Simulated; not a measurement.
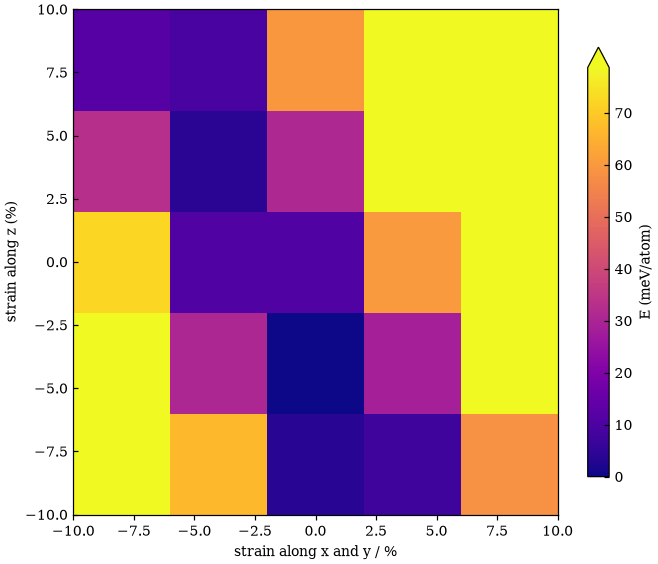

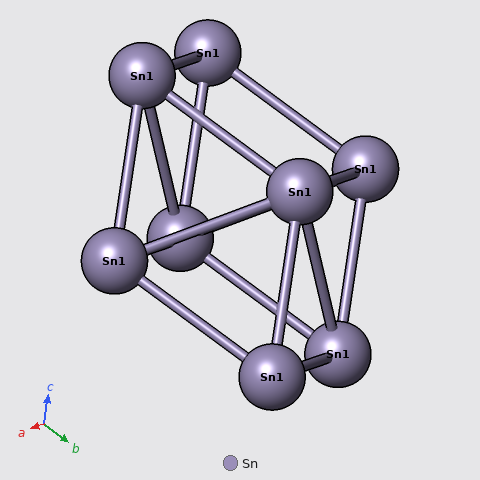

Energy landscape of Sn (Immm, No. 71; 1 atom in the cell). The cell is strained homogeneously, by one strain along x and y and another along z, with fractional coordinates fixed (x along [1 0 0], z along [0 0 1] of the conventional cell). Coordinates scanned: (1) strain along x and y; (2) strain along z. Grid: 5 × 5 points. Energies: meV/atom, counted from the lowest grid point. The reference cell is the one listed in the database, not relaxed at this level. The cutoff is low, so the map carries basis-set noise. The calculation used DFT r2SCAN, scalar-relativistic, plane waves, PAW. Settings: cutoff 300 eV, k-mesh 20×20×20, gaussian smearing 0.15 eV, no spin polarisation.

Drawn: one coloured cell a grid point, one colour for all values above the top of the scale. The second picture is the structure at the lowest point

Where are the lowest and the highest points?

The lowest grid point is at strain along x and y = 0 %, strain along z = −4 %. Some other grid points that lie below all their computed neighbours, which need not make them true minima: strain along x and y = −4 %, strain along z = 4 % (3.7 meV/atom higher). The highest grid point, strain along x and y = 8 %, strain along z = 8 %, lies 263 meV/atom above the lowest.
